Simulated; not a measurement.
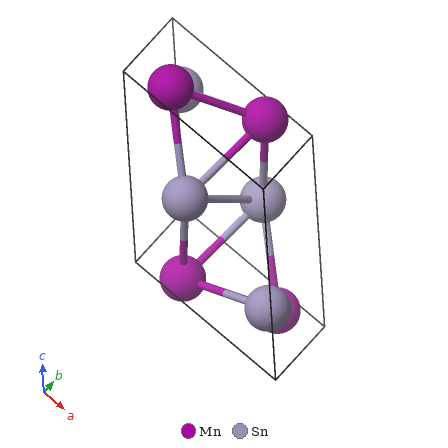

System: MnSn₂, space group I4/mcm (No. 140). The picture shows the cell.

The given structure:
```xyz
6
Lattice="-3.3230 3.3230 2.7125 3.3230 -3.3230 2.7125 3.3230 3.3230 -2.7125" Properties=species:S:1:pos:R:3 pbc="T T T"
Mn    0.0000    0.0000    4.0687
Mn    0.0000    0.0000    1.3562
Sn    4.3797    1.0567    0.0000
Sn    2.2663    1.0567    2.7125
Sn   -1.0567    2.2663    2.7125
Sn    1.0567    2.2663    0.0000
```

Input of one of the runs behind the figure:
```
crystal:
  lattice:
    - [-3.323, 3.323, 2.7125]
    - [3.323, -3.323, 2.7125]
    - [3.323, 3.323, -2.7125]
  atoms:
    - { symbol: Mn, position: [0.75, 0.75, 0.0], spin: 4.0 }
    - { symbol: Mn, position: [0.25, 0.25, 0.0], spin: 4.0 }
    - { symbol: Sn, position: [0.159, 0.659, 0.818] }
    - { symbol: Sn, position: [0.659, 0.841, 0.5] }
    - { symbol: Sn, position: [0.841, 0.341, 0.182] }
    - { symbol: Sn, position: [0.341, 0.159, 0.5] }
basis:
  ecutwfc: 420
kpoints:
  mp_grid: { grid: [8, 8, 8] }
hamiltonian:
  xc: pbesol
scf:
  occupations: { method: gaussian, width: 0.1 }
  lower_state_search: "off"
output:
  forces: true
  stress: true
  eigenvalues: true
  populations: true
magnetization:
  spin_polarized: true
relax:
  adjacent_minimum: "off"
  f_tol: 0.01
  max_steps: 60
  cell: { stress_tol: 0.05 }
```

Run as:
```bash
dft run input.yaml --threads 1 --pin off --max-ram 2560MiB --backend cpu --events-out ev --progress --plain --runs-dir out
```

How it was computed, with an electronic-structure code: several magnetic starts of one crystal ranked with cell and atoms relaxed in each order, signs over the magnetic atoms (u up, d down); plane-wave DFT of a periodic cell. Level: PBEsol.

- cell charge: 0 e
- exact exchange fraction: 0
- potentials: PAW default
- wave cutoff: 420 eV
- k mesh: 8x8x8
- occupation rule: Gaussian
- occupation width: 0.1 eV

Predict the energy above the lowest of each magnetic start. The cases: non-magnetic; ferromagnetic.

Among these starts the lowest is ferromagnetic; non-magnetic is 86.6 meV/atom higher.

```json
{"magnetic start": "non-magnetic", "energy above the lowest (meV/atom)": "86.6", "largest site moment (μB)": "0.000", "final order": "non-magnetic"}
{"magnetic start": "ferromagnetic", "energy above the lowest (meV/atom)": "0.0", "largest site moment (μB)": "2.218", "final order": "ferromagnetic"}
```

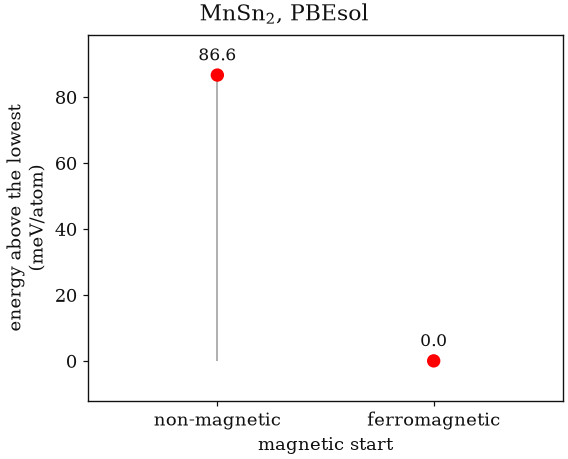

Timing: of two timed runs behind this (PBEsol cell relaxation; inputs of 6 atoms), the shorter took 3.2 min of wall time and the longer 6.4 min, on one thread of Intel Xeon Platinum 8259CL (Skylake/Cascade Lake). The hosts were shared, so the times are rough. The program was a development build.
